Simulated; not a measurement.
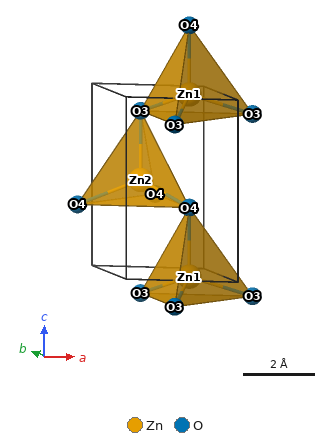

Figure 1. The structure as given in the input (polyhedral view of the cell of the calculation, seen at an oblique angle; polyhedra are completed across the faces of the cell; atoms are numbered from 1 in the order of the input).

# Two runs on ZnO

System: ZnO (4 atoms in the cell).
Method of run A: Kohn-Sham DFT of a periodic cell, PBEsol, built-in PAW, no spin polarisation.

The structure derives from an entry of the Crystallography Open Database. Text and figures count atoms from 1; the logs count them from 0 in places.

### Input file, run A
```yaml
crystal:
  lattice:
    - [3.249308, 0.0, 0.0]
    - [-1.624654, 2.8139832727, 0.0]
    - [0.0, 0.0, 5.205709]
  atoms:
    - { symbol: Zn, position: [0.6666666667, 0.3333333333, 0.0] }
    - { symbol: Zn, position: [0.3333333333, 0.6666666667, 0.5] }
    - { symbol: O, position: [0.3333333333, 0.6666666667, 0.87901] }
    - { symbol: O, position: [0.6666666667, 0.3333333333, 0.37901] }
hamiltonian:
  xc: pbesol
  pseudopotentials: { kind: paw }
kpoints:
  mp_grid: { grid: [9, 9, 5] }
scf:
  occupations: { method: gaussian, width: 0.1 }
output:
  forces: true
  stress: true
  eigenvalues: true
```

Launched with:
```bash
dft run input.yaml --threads 2 --pin off --max-ram 5632MiB --backend cpu --events-out ev --progress --plain --runs-dir out
```

Hardware: 2 threads of Intel Xeon @ 2.50GHz (Skylake/Cascade Lake), 189 GiB of memory available, shared host.

### Output, shortened to warnings, some set-up lines, iterations and results (run A)
```
Basis set: ecut = 420 eV, 941 PW (Γ), exchange–correlation on 48×48×72 points (8 copies of the dense FFT grid, shifted against one another)
Symmetry: 12 space group operations
k-points: 36 of 405 (time reversal used)
Initial density: superposition of atomic densities (neutral atoms: chi_scale 0, normalization atom), corrected by the library's trained network
[...]
SCF iter   1: F=—  HF=-7684.279207 eV  |F-HF|=—  |Δ(HF+E_count)|=         —  Δρ=1.58e-2  dr2=9.55e-2  ethr=1.77e-3  ⟨swp⟩=5.6  Hψ=3481  notcnv=0
SCF iter   2: F=—  HF=-7684.254363 eV  |F-HF|=—  |Δ(HF+E_count)|=   2.48e-2  Δρ=2.10e-3  dr2=1.02e-3  ethr=2.65e-4  ⟨swp⟩=3.0  Hψ=1857  notcnv=0
SCF iter   3: F=—  HF=-7684.254367 eV  |F-HF|=—  |Δ(HF+E_count)|=   3.53e-6  Δρ=1.15e-3  dr2=4.82e-4  ethr=2.82e-6  ⟨swp⟩=1.1  Hψ=803  notcnv=0
SCF iter   4: F=—  HF=-7684.254372 eV  |F-HF|=—  |Δ(HF+E_count)|=   4.86e-6  Δρ=2.36e-4  dr2=2.93e-5  ethr=1.34e-6  ⟨swp⟩=2.0  Hψ=1334  notcnv=0
SCF iter   5: F=—  HF=-7684.254387 eV  |F-HF|=—  |Δ(HF+E_count)|=   1.54e-5  Δρ=1.84e-4  dr2=9.88e-6  ethr=8.13e-8  ⟨swp⟩=2.0  Hψ=1368  notcnv=0
SCF iter   6: F=—  HF=-7684.254381 eV  |F-HF|=—  |Δ(HF+E_count)|=   6.54e-6  Δρ=2.88e-5  dr2=2.82e-7  ethr=2.75e-8  ⟨swp⟩=2.0  Hψ=1368  notcnv=0
SCF iter   7: F=-7684.254381 eV  HF=-7684.254381 eV  |F-HF|=7.81e-8  |Δ(HF+E_count)|=   3.70e-7  Δρ=9.86e-6  dr2=4.18e-8  ethr=2.78e-10  ⟨swp⟩=5.3  Hψ=3613  notcnv=0
SCF 1 converged in 7 iterations: F = -7684.254381 eV  dr2 = 4.18e-8
SCF converged after 7 iterations
Free energy (F): -7684.254381 eV
Harris-Foulkes:  -7684.254381 eV  (|F-HF|=7.81e-8)
Internal energy: -7684.254381 eV  (E = F + TS)
E sigma→0 (E₀):  -7684.254381 eV
Fermi energy:    7.416401 eV
--- Per-component energies (eV) ---
  E_band       = 59.528296
  E_kinetic    = 610.213711
  E_local      = -4002.089416  (includes V_loc(G=0)·N_el)
  E_nonlocal   = 1338.077925
  E_hartree    = 1639.921287
  E_xc         = -414.822058
  E_vxc        = -289.279859  (∫ρ·V_xc dr)
  E_paw        = -3894.630604  (= ΣΔE_a)
  E_vpaw       = -877.246663  (= ΣTr[D̂ρ^β])
  E_aug_tail   = 0.004234  (compensation charges beyond the density's cutoff)
  E_ewald      = -2962.594745
  E_core_change = 1.665286  (= ΣΔE_core)
  E_smearing   = -0.000000  (= −TS)
  E_closure    = -0.000000  (closes the sum)
  Σ components = -7684.254381   (vs F -7684.254381, Δ=0.00e0)
--- Forces (eV/Å), atoms counted from 1 ---
  atom   1  Zn     0.00000000     0.00000000    -0.06181424
  atom   2  Zn     0.00000000    -0.00000000    -0.06181424
  atom   3  O     -0.00000000     0.00000000     0.06181289
  atom   4  O      0.00000000    -0.00000000     0.06181289
  max |Σ_I F_I| component: 2.70e-6 eV/Å
--- Stress (GPa, compression-positive) ---
       -2.000329       0.000000      -0.000000
        0.000000      -2.000329      -0.000000
       -0.000000      -0.000000      -0.344704
  P = ⅓ Tr σ = -1.4485 GPa (-14.485 kbar)
```

Run B used a changed input.

### The two runs side by side

| quantity | run A | run B |
| --- | --- | --- |
| outcome | converged | converged |
| free energy per atom (eV) | −1921.0636 | −1943.4166 |
| gap on the mesh (eV) | 0.70 | 0.80 |
| pressure (GPa) | −1.45 | 4.92 |
| largest force (eV/Å) | 0.062 | 0.070 |
| SCF iterations | 7 | 6 |
| irreducible k-points | 36 | 36 |
| plane waves at Γ | 941 | 941 |
| wall time (shared host) | 5.2 s | 5 s |

Which change of the input explains these differences?

The change (lines with − go, lines with + come):
```diff
-  xc: pbesol
+  xc: pbe
```

The total energies belong to different methods, so their difference says nothing on which is more stable or more accurate. The gap on the mesh goes from 0.70 to 0.80 eV. The pressure goes from −1.45 to 4.92 GPa. The functional changes from PBEsol to PBE. Along LDA, PBEsol, PBE and RPBE the binding weakens and the preferred volume grows, so the same cell is under more pressure with the later ones. The SCF takes 6 iterations against 7.

### Output, shortened to warnings, some set-up lines, iterations and results (run B)
```
Basis set: ecut = 420 eV, 941 PW (Γ), exchange–correlation on 48×48×72 points (8 copies of the dense FFT grid, shifted against one another)
Symmetry: 12 space group operations
k-points: 36 of 405 (time reversal used)
Initial density: superposition of atomic densities (neutral atoms: chi_scale 0, normalization atom), corrected by the library's trained network
[...]
SCF iter   1: F=—  HF=-7773.665052 eV  |F-HF|=—  |Δ(HF+E_count)|=         —  Δρ=6.58e-4  dr2=6.16e-5  ethr=1.77e-3  ⟨swp⟩=5.7  Hψ=3506  notcnv=0
SCF iter   2: F=—  HF=-7773.666244 eV  |F-HF|=—  |Δ(HF+E_count)|=   1.19e-3  Δρ=4.11e-4  dr2=2.67e-5  ethr=1.71e-7  ⟨swp⟩=2.8  Hψ=2031  notcnv=0
SCF iter   3: F=—  HF=-7773.666320 eV  |F-HF|=—  |Δ(HF+E_count)|=   7.67e-5  Δρ=2.38e-4  dr2=1.18e-5  ethr=7.42e-8  ⟨swp⟩=2.0  Hψ=1368  notcnv=0
SCF iter   4: F=—  HF=-7773.666358 eV  |F-HF|=—  |Δ(HF+E_count)|=   3.75e-5  Δρ=1.06e-4  dr2=2.27e-6  ethr=3.27e-8  ⟨swp⟩=2.0  Hψ=1338  notcnv=0
SCF iter   5: F=—  HF=-7773.666366 eV  |F-HF|=—  |Δ(HF+E_count)|=   8.58e-6  Δρ=2.84e-5  dr2=2.08e-7  ethr=6.32e-9  ⟨swp⟩=2.0  Hψ=1378  notcnv=0
SCF iter   6: F=-7773.666367 eV  HF=-7773.666367 eV  |F-HF|=3.65e-8  |Δ(HF+E_count)|=   6.67e-7  Δρ=1.50e-5  dr2=7.75e-8  ethr=2.78e-10  ⟨swp⟩=5.4  Hψ=3633  notcnv=0
SCF 1 converged in 6 iterations: F = -7773.666367 eV  dr2 = 7.75e-8
SCF converged after 6 iterations
Free energy (F): -7773.666367 eV
Harris-Foulkes:  -7773.666367 eV  (|F-HF|=3.65e-8)
Internal energy: -7773.666367 eV  (E = F + TS)
E sigma→0 (E₀):  -7773.666367 eV
Fermi energy:    7.628151 eV
--- Per-component energies (eV) ---
  E_band       = 65.615291
  E_kinetic    = 611.974917
  E_local      = -4003.455351  (includes V_loc(G=0)·N_el)
  E_nonlocal   = 1335.429394
  E_hartree    = 1645.556971
  E_xc         = -420.048977
  E_vxc        = -289.987084  (∫ρ·V_xc dr)
  E_paw        = -3980.532821  (= ΣΔE_a)
  E_vpaw       = -879.460947  (= ΣTr[D̂ρ^β])
  E_aug_tail   = 0.004244  (compensation charges beyond the density's cutoff)
  E_ewald      = -2962.594745
  E_smearing   = -0.000000  (= −TS)
  E_closure    = 0.000000  (closes the sum)
  Σ components = -7773.666367   (vs F -7773.666367, Δ=0.00e0)
--- Forces (eV/Å), atoms counted from 1 ---
  atom   1  Zn     0.00000000     0.00000000    -0.06997496
  atom   2  Zn    -0.00000000    -0.00000000    -0.06997496
  atom   3  O     -0.00000000     0.00000000     0.06994182
  atom   4  O      0.00000000    -0.00000000     0.06994182
  max |Σ_I F_I| component: 6.63e-5 eV/Å
--- Stress (GPa, compression-positive) ---
        4.347671       0.000000       0.000000
        0.000000       4.347671      -0.000000
       -0.000000      -0.000000       6.050591
  P = ⅓ Tr σ = 4.9153 GPa (49.153 kbar)
```
